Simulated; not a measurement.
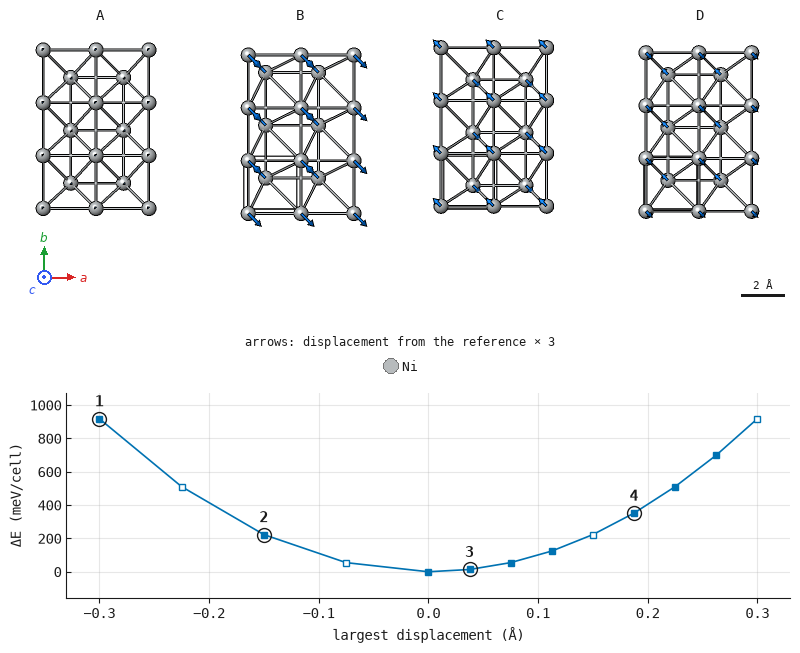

Solid Ni (Fm-3m): a normal mode of wave vector (0, 1/2, 1/2) of the primitive cell, folded into a doubled cell, (one arbitrary combination within a set of 2 degenerate modes) is frozen in with the cell fixed, the amplitude being the largest displacement of an atom. The frames are shuffled; the numbered points of the plot belong to them. Hollow markers are points alike by symmetry, not computed again. A ball-and-stick model of the cell of the calculation, repeated 2 × 3 × 3 with one cell outlined, seen along the c axis. Blue arrows: displacements from the reference.

All numbers below come from DFT PBE, scalar-relativistic, plane waves, PAW. (plane-wave cutoff 420 eV; k-point mesh 24 × 24 × 18; occupations gaussian; smearing width 0.15 eV; collinear spin). Energies (free energies at the smearing named) are counted from the relaxed crystal.

**Which frame belongs to which numbered point?**

Point 1 is frame B (the amplitude −0.30 Å, 918 meV/cell); 2 is frame D (the amplitude −0.15 Å, 223 meV/cell); 3 is frame A (the amplitude 0.0375 Å, 14 meV/cell); 4 is frame C (the amplitude 0.1875 Å, 352 meV/cell). The harmonic wavenumber of the mode is 212 cm⁻¹, a stable vibration. The lowest computed point lies at the amplitude 0.00 Å (0 meV/cell). The well is symmetric. At the highest point the shortest interatomic distance is 2.11 Å, against 2.49 Å in the reference.

Wall time of the runs, where recorded: PBE single point (9 runs, 2 atoms), 44 to 66 s each; PBE phonon run, 2.8 min. They ran on 2 threads of Intel Xeon at 2.7 GHz. Launch command: `dft run input.yaml --threads 2 --pin off --max-ram 5120MiB --backend cpu --events-out ev --progress --plain --runs-dir out`. This isn't a like-for-like benchmark. The hosts were shared, and the program was a development build.
